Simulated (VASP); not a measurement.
**Energy of BP along an even scaling of the cell**

System: BP (F-43m, 2 atoms in the cell).
Method: Kohn-Sham DFT of a periodic cell, PBE, VASP PAW PBE potentials, recommended, no spin polarisation (VASP 6.6.1).

The 7 runs differ only in the geometry, by an even scaling of the cell at fixed fractional positions. The structure derives from an entry of the Crystallography Open Database.

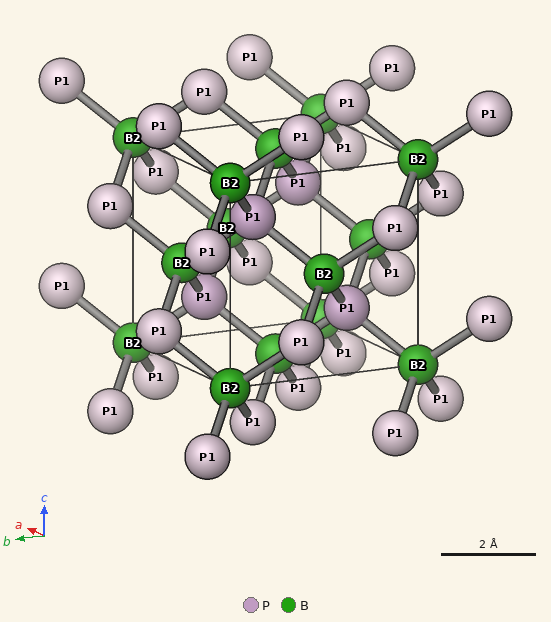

Figure 1. The structure of run 4 (ball-and-stick view of the cell 4 times as large as that of the calculation, set on its symmetry axes, seen at an oblique angle; neighbours outside the cell are drawn fainter; atoms are numbered from 1 in the order of the input).

## INCAR of run 4
```
ALGO     = Normal         # electronic algorithm
EDIFF    = 1E-7           # SCF threshold, eV
ENCUT    = 520            # plane-wave cutoff, eV
GGA      = PE             # functional
ISIF     = 2              # what is computed and relaxed
ISMEAR   = -1             # smearing method
LASPH    = T              # aspherical terms in the spheres
LCHARG   = F              # write CHGCAR
LREAL    = F              # projectors in reciprocal space
LWAVE    = F              # write WAVECAR
NBANDS   = 11             # bands
NELM     = 80             # most SCF steps
PREC     = Accurate       # precision mode
SIGMA    = 0.05           # smearing width, eV
```

## KPOINTS of run 4
```
k-points
0
Gamma
  10 10 10
```

## POSCAR of run 4
```
BP
1.0
    0.0000000000      2.2690000000      2.2690000000
    2.2690000000      0.0000000000      2.2690000000
    2.2690000000      2.2690000000      0.0000000000
P B
1 1
Direct
    0.7500000000      0.7500000000      0.7500000000
    0.0000000000      0.0000000000      0.0000000000
```

Command:
```bash
cat potpaw_PBE.64/P/POTCAR potpaw_PBE.64/B/POTCAR > POTCAR
mpirun -np 1 vasp_std > vasp.out
```

Run 6 has the same physical settings and fractional positions; its lattice vectors (Å) are:
```
   0.000000    2.298859    2.298859
   2.298859    0.000000    2.298859
   2.298859    2.298859    0.000000
```

## Results, with one run withheld

| run | volume per atom (Å³) | free energy per atom, from the lowest run given (meV) | pressure (GPa) | gap on the mesh (eV) |
| --- | --- | --- | --- | --- |
| 1 | 10.981 | 28.19 | 12.39 | 1.15 |
| 2 | 11.214 | 13.13 | 8.19 | 1.18 |
| 3 | 11.448 | 3.90 | 4.37 | 1.21 |
| 4 | 11.682 | 0.00 | 0.90 | 1.24 |
| 5 | 11.915 | 0.92 | −2.26 | 1.27 |
| 6 | 12.149 | ? | ? | ? |
| 7 | 12.383 | 15.53 | −7.73 | 1.32 |

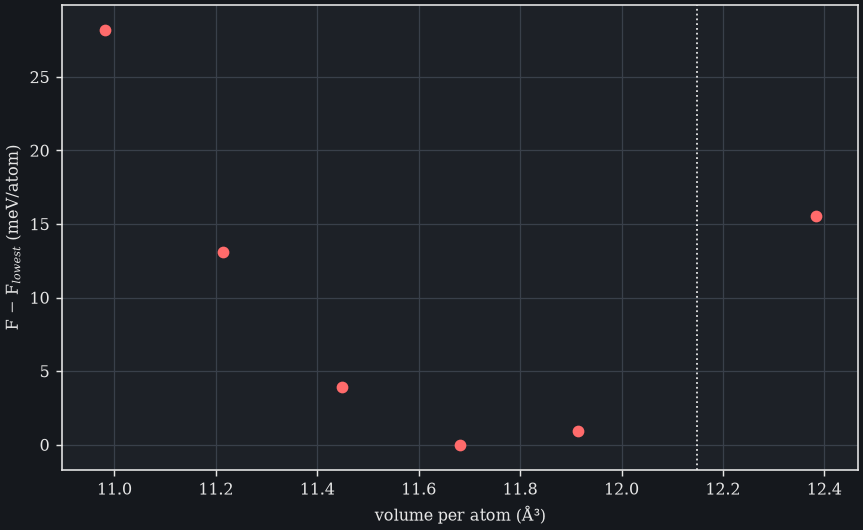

Figure 2. Free energy per atom of the runs given; the dotted line marks run 6.

What should run 6 give?

A cubic polynomial in V^(−2/3) (the Birch–Murnaghan form), fitted to the 6 runs given, misses them by at most 0.01 meV per atom. With x = V^(−2/3) − 0.19527 Å⁻², it reads F = 0.94045 + 1278.3 x + 3.5565e+05 x² − 82203 x³ (meV per atom). At run 6 it gives 6.23 meV per atom, and the run itself gives 6.22. The slope of the fit gives a pressure −dF/dV of −5.04 GPa there, and the run prints −5.12 GPa. The two needn't agree exactly: the fit is approximate, and the printed stress carries an error of its own. The fit has its minimum at 11.751 Å³ per atom, where V d²F/dV² gives 162 GPa: the bulk modulus at this level, since symmetry fixes the shape and the positions. The gap on the mesh goes, without turning, from 1.15 eV in run 1 to 1.32 eV in run 7; run 6 has 1.29 eV. These are gaps of this functional on this mesh, which can miss the band edges; they aren't the measured gap.

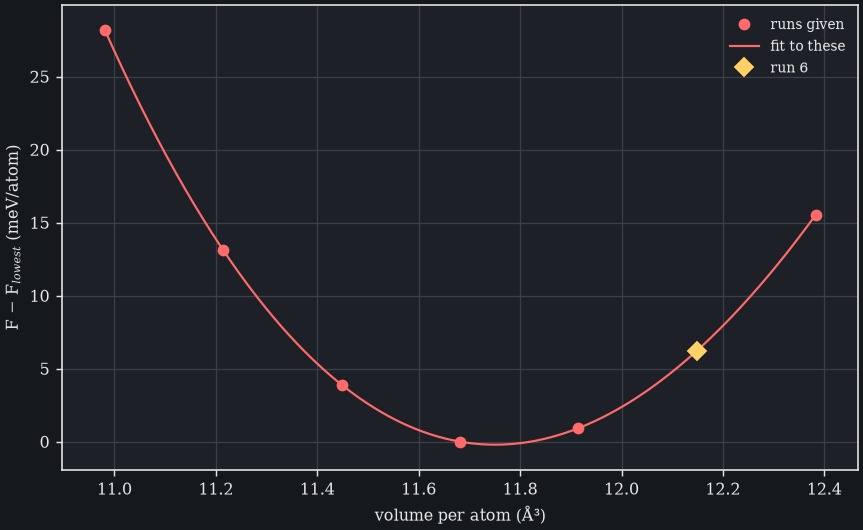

Figure 3. The fit and the withheld run.

## OSZICAR and lines of OUTCAR (run 6)
```
N       E                     dE             d eps       ncg     rms          rms(c)
DAV:   1     0.977104531383E+01    0.97710E+01   -0.38398E+03  1034   0.654E+02
DAV:   2    -0.128185128067E+02   -0.22590E+02   -0.21434E+02  1342   0.107E+02
DAV:   3    -0.135417797716E+02   -0.72327E+00   -0.72077E+00  1310   0.169E+01
DAV:   4    -0.135449126512E+02   -0.31329E-02   -0.31324E-02  1182   0.130E+00
DAV:   5    -0.135449287708E+02   -0.16120E-04   -0.16119E-04  1285   0.944E-02    0.681E+00
DAV:   6    -0.130041686273E+02    0.54076E+00   -0.12819E+00  1154   0.478E+00    0.368E+00
DAV:   7    -0.129248496981E+02    0.79319E-01   -0.19701E-01  1277   0.221E+00    0.128E+00
DAV:   8    -0.129174945525E+02    0.73551E-02   -0.25038E-02  1212   0.893E-01    0.179E-01
DAV:   9    -0.129178265133E+02   -0.33196E-03   -0.72263E-04  1216   0.177E-01    0.108E-01
DAV:  10    -0.129180251712E+02   -0.19866E-03   -0.24972E-04  1146   0.989E-02    0.270E-02
DAV:  11    -0.129180359157E+02   -0.10744E-04   -0.11250E-05  1344   0.223E-02    0.300E-02
DAV:  12    -0.129180370093E+02   -0.10936E-05   -0.44513E-06  1175   0.104E-02    0.118E-02
DAV:  13    -0.129180368861E+02    0.12316E-06   -0.11225E-07   946   0.223E-03    0.512E-03
DAV:  14    -0.129180369548E+02   -0.68634E-07   -0.38158E-08   583   0.115E-03
   1 F= -.12918037E+02 E0= -.12918037E+02  d E =-.306968E-07
[... from OUTCAR:]
  free energy    TOTEN  =       -12.91803695 eV
  energy without entropy =      -12.91803692  energy(sigma->0) =      -12.91803694
 E-fermi :   7.6030     XC(G=0): -10.7390     alpha+bet :-13.6553
  free  energy   TOTEN  =       -12.9180369548 eV
  energy  without entropy=      -12.9180369241  energy(sigma->0) =      -12.91803694
```

Wall-clock times with 2 atoms in the input: PBE equation of state (6 runs), 7 to 9.8 s each; PBE single point, 10 s. They ran on one MPI rank of Intel Xeon Platinum 8488C (Sapphire Rapids). The times give a sense of scale, and aren't a controlled comparison. The hosts were shared with other jobs, which can slow a run.
